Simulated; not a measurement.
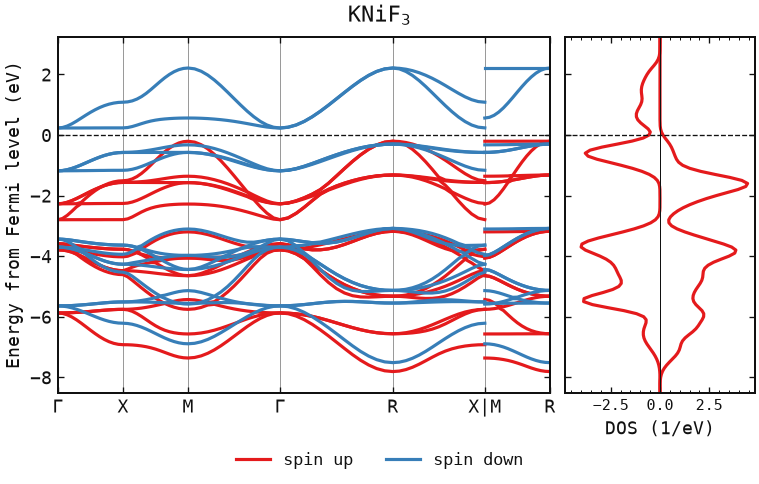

Band structure and density of states of cubic perovskite-type KNiF3, space group Pm-3m, 5 atoms in the cell (cubic a = 4.000 Å). Level of theory: PBEsol, built-in PAW, collinear spin, ferromagnetic start, no spin-orbit coupling, 7×7×7 k mesh, 420 eV cutoff. Energies are counted from the Fermi level. Spin-down states are drawn negative. The DOS curve is built from the levels of the k mesh with Gaussians 0.55 eV wide, which also blur the band edges; ripples of that width can come from the mesh.

The bands leave a gap. The gap along this path is 0.44 eV and indirect, from the valence-band top at R to the conduction-band bottom at Γ; the smallest direct gap within one spin is 0.81 eV, at X. The top filled level has spin up and the bottom empty one spin down. The two spin channels differ: the cell has a net moment of 2.0 μB, with spin up in the majority.

The run ends ferromagnetic, with 2.00 μB a cell. A cell with one magnetic atom can't hold antiferromagnetic order, which such compounds often take. The PAW data sets were made with another functional. LDA, GGA and most meta-GGA functionals understate gaps.

Run time: the PBEsol band structure behind this (5 atoms in its input) took 21 s of wall time on 2 threads of Intel Xeon at 2.7 GHz, with a peak memory of 0.54 GiB. Command: `dft run input.yaml --threads 2 --pin off --max-ram 5632MiB --backend cpu --events-out ev --progress --plain --runs-dir out`. The host was shared, so the time is rough. The program was a development build.
